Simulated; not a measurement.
**Field-gradient calculation of TiO$_{2}$ (part 1 of 2)**

The run: field-gradient calculation of TiO$_{2}$ (I4/m, 12 atoms in the cell). Method and program: DFT, r2SCAN, plane-wave PAW, default files, scalar-relativistic, no spin polarisation.

The structure derives from a Materials Project entry. It belongs to a series of runs on one base structure; here: functional r2SCAN. Figures and captions count atoms from 1; the log counts them from 0 in places.

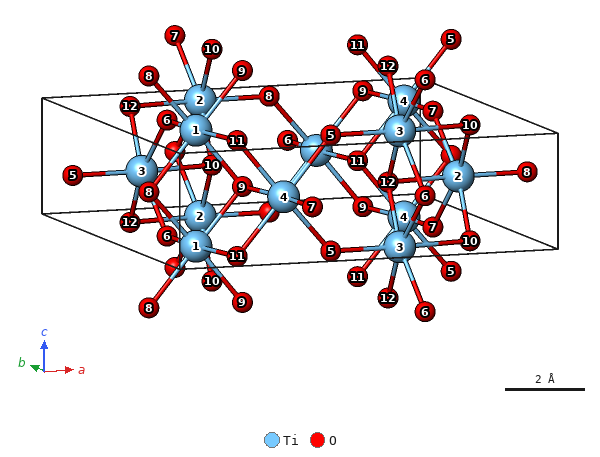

Figure 1. The input geometry (ball-and-stick view of the cell 2 times as large as that of the calculation, set on its symmetry axes, seen slightly off an axis; bonded neighbours outside the cell are drawn too; atoms are numbered from 1 in the order of the input). Near neighbours in the crystal (not all of them lie inside the picture): Ti has 6 O at 1.89 to 2.06 Å; O has 3 Ti at 1.89 to 2.06 Å.

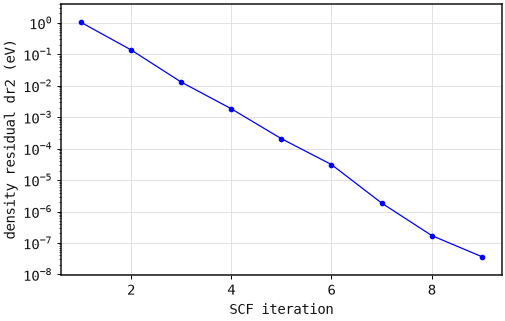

Figure 2. Convergence of the self-consistent field: density residual dr2 against the SCF iteration. The residual falls at every step.

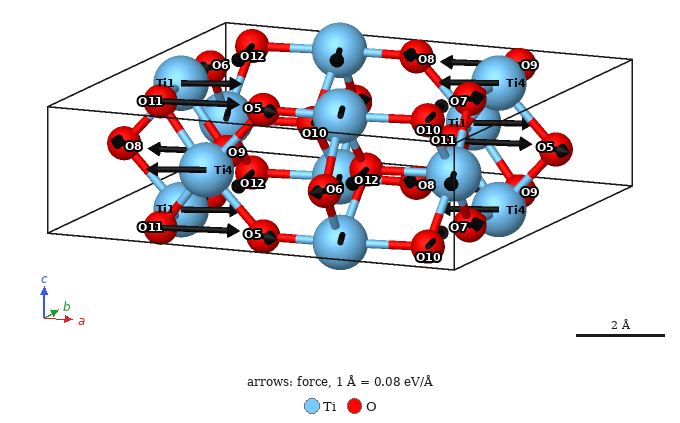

Figure 3. Forces on the atoms as black arrows (ball-and-stick view of the cell 2 times as large as that of the calculation, set on its symmetry axes, seen slightly off an axis; atoms are numbered from 1 in the order of the input). The largest act on O9, O10, O11, O12 (0.15 eV/Å); all 4 Ti atoms (0.11 eV/Å). The geometry is not a stationary point of this energy.

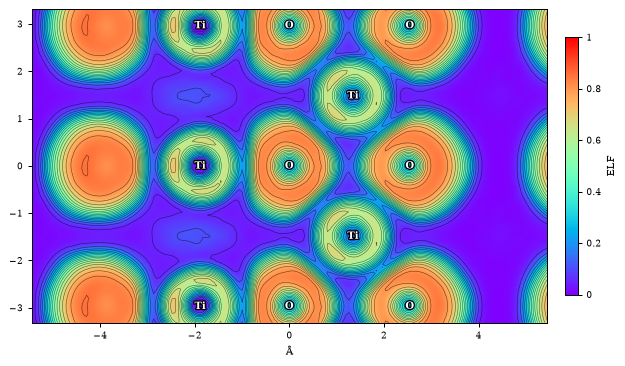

Figure 4. Electron localisation function on the (100) plane of the conventional cell. The plane passes through Ti and O nuclei. Ti–O (1.92 Å): the ELF is about 0.25 at the midpoint. Ti–O (2.01 Å): the ELF is about 0.20 at the midpoint. The strong features right at Ti lie inside the PAW spheres (semicore, d or f shells) and say nothing about bonding. The plotted fields are those of the smooth pseudo-waves, so they aren't physical inside the PAW spheres.

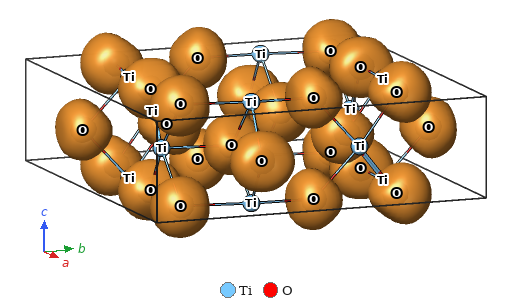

Figure 5. Isosurface of the ELF at 0.7 (orange), seen slightly off an axis. Core shells and regions of very low density are left out. Sticks mark near contacts. The outline is the cell set on symmetry axes. Values along some short contacts: Ti–O (1.89 Å): the ELF is about 0.25 at the midpoint. Ti–O (2.01 Å): the ELF is about 0.20 at the midpoint.

The input that produced these results follows, with the program's output.

**The input**
```yaml
crystal:
  lattice:
    - [-5.097444405, 5.097444405, 1.48372277]
    - [5.097444405, -5.097444405, 1.48372277]
    - [5.097444405, 5.097444405, -1.48372277]
  atoms:
    - { symbol: Ti, position: [0.64445292, 0.17258691, 0.81703983] }
    - { symbol: Ti, position: [0.17258691, 0.35554708, 0.52813399] }
    - { symbol: Ti, position: [0.82741309, 0.64445292, 0.47186601] }
    - { symbol: Ti, position: [0.35554708, 0.82741309, 0.18296017] }
    - { symbol: O, position: [0.83626247, 0.45898473, 0.2952472] }
    - { symbol: O, position: [0.45898473, 0.16373753, 0.62272226] }
    - { symbol: O, position: [0.54101527, 0.83626247, 0.37727774] }
    - { symbol: O, position: [0.16373753, 0.54101527, 0.7047528] }
    - { symbol: O, position: [0.15660689, 0.79096421, 0.9475711] }
    - { symbol: O, position: [0.79096421, 0.84339311, 0.63435732] }
    - { symbol: O, position: [0.84339311, 0.20903579, 0.0524289] }
    - { symbol: O, position: [0.20903579, 0.15660689, 0.36564268] }
kpoints:
  mp_grid: { grid: [8, 8, 8] }
scf:
  occupations: { method: fermi_dirac, width: 0.02 }
hamiltonian:
  xc: r2scan
  pseudopotentials: { kind: paw }
output:
  forces: true
  stress: true
  populations: true
  efg:
    quadrupole_moments_barn: { Ti: 0.247, O: -0.02558 }
    contact_densities: true
  write_density: true
  write_potential: true
  elf: true
  volumetric_format: npy
```

Run as:
```bash
dft run input.yaml --threads 1 --pin off --max-ram 2560MiB --backend cpu --events-out ev --progress --plain --runs-dir out
```

**Log**
```
basis.fft_grid_basis auto: the FFT boxes are laid along the combinations [[1, 1, 0], [0, 1, 0], [0, 0, 1]] of the cell's own vectors, 2.967, 7.360 and 7.360 Å long. The dense box has 24×54×54 points. Along the cell's own vectors, as sized, it would have 54×54×54, 2.25 times as many. Of the 8 symmetry operations that the crystal satisfies within crystal.symmetry.tolerance (time reversal apart; of a slab, those that keep its plane) the dense box along the cell's own vectors carries 8, and the one as laid loses 6 of those. basis.fft_grid_basis: typed keeps the cell's own vectors: state it where this run's energies or levels are differenced outside the engine with another run's, or held beside a run that keeps those vectors. Those combinations have planes normal to reciprocal vector 3, as the cell's own vectors have. Each planar average written beside output.write_density, output.write_potential has a row for each plane of the box: 54. The volumetric files lie along those combinations, not along the cell's own vectors: a cube or XSF file states them, and fields.json those of NumPy files.
Engine: dft, x86_64-unknown-linux-gnu
Pseudopotentials: kind: paw
Pseudopotential: Ti, paw, valence charge 12, recommended cutoff 500 eV (meta_gga), Ti.paw
Pseudopotential: O, paw, valence charge 6, recommended cutoff 500 eV (meta_gga), O.paw
Functional definition: r2SCAN
  parameter k0 = 0.174
  parameter k1 = 0.065
  parameter a1 = 4.9479
  exchange = r2scan_x(k0 = k0, k1 = k1, a1 = a1)
  correlation = r2scan_c
Crystal: 12 atoms, lattice volume = 154.212 Å³
Basis set: ecut = 500 eV, 3965 PW (Γ), FFT grids on a1+a2, a2, a3, exchange–correlation on 96×216×216 points (64 copies of the dense FFT grid, shifted against one another)
Bands: 60, of which v1, the nominal top of the filled ones, is band 48 counted from 1 (47 counted from 0)
Symmetry: 8 space group operations
Space group: I4/m (ITA 87), of the structure as read, at distance tolerance 5.4e-5 Å
k-points: 78 of 512
Non-local potential: Ti, projectors of the file, l = 0: 3, l = 1: 2, l = 2: 3, l = 3: 1
Non-local potential: O, projectors of the file, l = 0: 2, l = 1: 2, l = 2: 1
PAW form: soft (Blöchl's): semilocal exchange-correlation on the pseudo side does not see the compensation charge
PAW frozen core: Ti, regenerated for the run's functional (the file was generated under x = pbe(κ = 0.804, μ = 0.2195149727645171), c = pbe(β = 0.06672455060314922))
PAW frozen core: O, regenerated for the run's functional (the file was generated under x = pbe(κ = 0.804, μ = 0.2195149727645171), c = pbe(β = 0.06672455060314922))
PAW one-centre angular grid: Ti, 590 points (default); XC on 160 Gauss nodes
PAW one-centre angular grid: O, 302 points (default); XC on 160 Gauss nodes
Initial density: superposition of atomic densities (neutral atoms: chi_scale 0, normalization atom), corrected by the library's trained network
Initial wavefunctions: pseudopotential atomic-orbital guess
Functional: x = r2scan, c = r2scan; τ floored in thin density (d = 2e-4 eV/Å³)
SCF iter   1: F=—  HF=-14584.444597 eV  |F-HF|=—  |Δ(HF+E_count)|=         —  Δρ=2.40e-2  dr2=1.04e0  dr2_τ=7.68e-1  ethr=1.77e-3  ⟨swp⟩=6.1  Hψ=18239  notcnv=0
preconditioner: auto → Resta (q_TF=auto, 2.521 Å⁻¹)  ε∞=6.1  [insulator: Δε(μ)=3.456 eV  Ē_g=10.591 eV  σ=0.020 eV  W_gap=1.00  n_scr=32 (ndim 8)  ℏωp=23.9 eV  f_vac=0.197  D(μ)=0.00/eV (n_scr^D=0)  ε∞_Penn≈6.1  vacuum switching on, ρ_ref=8.1e-3 e/Å³]
SCF iter   2: F=—  HF=-14584.549951 eV  |F-HF|=—  |Δ(HF+E_count)|=   1.05e-1  Δρ=1.27e-2  dr2=1.38e-1  dr2_τ=6.33e-2  ethr=1.09e-3  ⟨swp⟩=3.1  Hψ=9601  notcnv=0  defer=469
SCF iter   3: F=—  HF=-14584.531435 eV  |F-HF|=—  |Δ(HF+E_count)|=   1.85e-2  Δρ=3.89e-3  dr2=1.31e-2  dr2_τ=1.20e-3  ethr=1.44e-4  ⟨swp⟩=2.0  Hψ=7034  notcnv=0  defer=469
SCF iter   4: F=—  HF=-14584.532117 eV  |F-HF|=—  |Δ(HF+E_count)|=   6.82e-4  Δρ=1.28e-3  dr2=1.85e-3  dr2_τ=3.10e-4  ethr=1.37e-5  ⟨swp⟩=2.0  Hψ=6549  notcnv=0  defer=469
SCF iter   5: F=—  HF=-14584.532092 eV  |F-HF|=—  |Δ(HF+E_count)|=   2.56e-5  Δρ=4.19e-4  dr2=2.07e-4  dr2_τ=4.11e-5  ethr=1.92e-6  ⟨swp⟩=2.0  Hψ=6777  notcnv=0  defer=469
SCF iter   6: F=—  HF=-14584.532085 eV  |F-HF|=—  |Δ(HF+E_count)|=   6.43e-6  Δρ=1.24e-4  dr2=3.11e-5  dr2_τ=1.95e-6  ethr=2.15e-7  ⟨swp⟩=2.0  Hψ=6394  notcnv=0  defer=469
SCF iter   7: F=—  HF=-14584.532318 eV  |F-HF|=—  |Δ(HF+E_count)|=   2.32e-4  Δρ=3.09e-5  dr2=1.86e-6  dr2_τ=9.22e-8  ethr=3.24e-8  ⟨swp⟩=2.0  Hψ=6672  notcnv=0  defer=469
SCF iter   8: F=—  HF=-14584.532318 eV  |F-HF|=—  |Δ(HF+E_count)|=   7.83e-7  Δρ=8.09e-6  dr2=1.72e-7  dr2_τ=8.51e-9  ethr=1.94e-9  ⟨swp⟩=2.0  Hψ=6441  notcnv=0  defer=469
SCF iter   9: F=-14584.532318 eV  HF=-14584.532318 eV  |F-HF|=9.96e-9  |Δ(HF+E_count)|=   1.14e-7  Δρ=3.55e-6  dr2=3.66e-8  dr2_τ=1.04e-9  ethr=1.04e-10  ⟨swp⟩=16.1  Hψ=34860  notcnv=0
SCF 1 converged in 9 iterations: F = -14584.532318 eV  dr2 = 3.66e-8
  greatest PAW one-centre occupation: 0.999 electrons in one spin orbital (limit 2), on the Ti atom at site 3 (counted from 0), in its partial waves of l = 0
WARN: The input density's exchange-correlation potential varies sharply where the density is thin. Do not read a vacuum level from v_tot or v_xc, or from such a field of the output density. On a cell that repeats whose density bears no net charge and no dipole along the vacuum's axis use v_es (v_loc + v_h of the components); under efield.dipole_correction with no amplitude use v_es + v_field, which holds any external_charges[].barrier, or the levels of the report's work_function block, which leave it out; under a non-zero efield.amplitude the vacuum is tilted and has no level; on a cell that repeats and bears such a dipole with no correction it is tilted too, and efield.dipole_correction with no amplitude gives each side of its ramp a level where efield: is served; in a cell that repeats whose density bears a net charge (total_charge, or a fill off its count) it is curved and has none; of a slab under crystal.periodic whose density bears no net charge use v_es, which has a level on each side, short of where the two are joined; of another it falls or rises all the way out and has none; of a slab beside external_charges read slab_vacuum_level instead, which it has where they leave it neutral. The grid or the basis barely resolves most such structure, and the values can differ between equally converged runs; as a rule a tighter scf.convergence.dr2_threshold does not remove it. Where the density itself ripples (under the LDA too) a higher basis.ecutwfc lessens it. The files hold the spikes' plane waves up to the density's cutoff. Files: v_tot and the like, and their columns of v_z.tsv (output.write_potential); v_xc and the like, and their columns of v_comp_z.tsv (output.write_potential_components); where files of the output density stand in their place, no point of their own thin density is over the threshold below, and this is of outcome.potential() and, of a run that writes arrays (npy), the arrays of these names. Measured: with its Gaussian average of σ = 0.25 Å subtracted twice, the exchange-correlation potential is over 0.1 eV at 267 of the grid points where the equally averaged density (valence and model cores) is under 1e-3 e/Å³, and 4.14 eV at the most among them, at an averaged density of 5.6e-4 e/Å³. See output.write_potential in the manual, Limitations
SCF converged after 9 iterations
Free energy (F): -14584.532318 eV
Harris-Foulkes:  -14584.532318 eV  (|F-HF|=9.96e-9)
Internal energy: -14584.532318 eV  (E = F + TS)
E sigma→0 (E₀):  -14584.532318 eV
Fermi energy:    6.550364 eV
--- Per-component energies (eV) ---
  E_band       = -1187.715589
  E_kinetic    = 2500.793351
  E_local      = -10140.491996  (includes V_loc(G=0)·N_el)
  E_nonlocal   = 384.500908
  E_hartree    = 4178.974943
  E_xc         = -964.917939
  E_vxc        = -1386.453461  (∫ρ·V_xc dr)
  E_paw        = -5494.797307  (= ΣΔE_a)
  E_vpaw       = -996.248817  (= ΣTr[D̂ρ^β])
  E_aug_tail   = 0.008459  (compensation charges beyond the density's cutoff)
  E_vtau       = 92.213072  (kinetic-family band-sum trace: ∫τ·v_τ [+ j·A + Jᵃ·Aᵃ] dr)
  E_ewald      = -5047.333381
  E_core_change = -1.269356  (= ΣΔE_core)
  E_smearing   = -0.000000  (= −TS)
  E_closure    = 0.000000  (closes the sum)
  Σ components = -14584.532318   (vs F -14584.532318, Δ=0.00e0)
```

Cost: a run of the calculation behind this (12 atoms in its input) needed 53 s of wall time on one thread of Intel Xeon 6975P-C (Granite Rapids). The host was shared, and the program was a development build.
